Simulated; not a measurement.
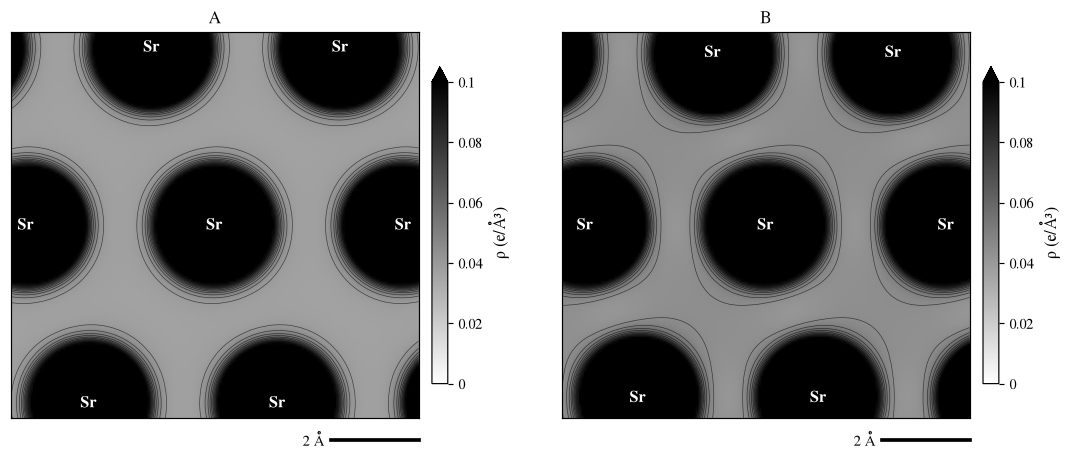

Sr. The valence charge density (pseudo) of two cells that differ in size and shape, on the (001) plane of each (indices in the axes of the calculation cell), at one length scale and on one colour scale: A has 62.3 Å³ an atom and B 54.5.

Method: DFT r2SCAN, scalar-relativistic, plane waves, PAW.

In a PAW calculation such maps are meaningful between the atoms, not at the nuclei.

**What does the compression do to the bonding and the properties?**

From the larger cell to the smaller, the shortest Sr–Sr contact goes from 4.33 to 4.14 Å, and the density at its midpoint from 0.04 to 0.04 e/Å³, the ELF there from 0.30 to 0.20; the pressure goes from −1.0 to 0.3 GPa.

Timing: of two timed runs behind this (r2SCAN single point), the shorter took 13 s of wall time and the longer 24 s, on one thread of Arm Neoverse V1. The hosts were shared, and the program was a development build.
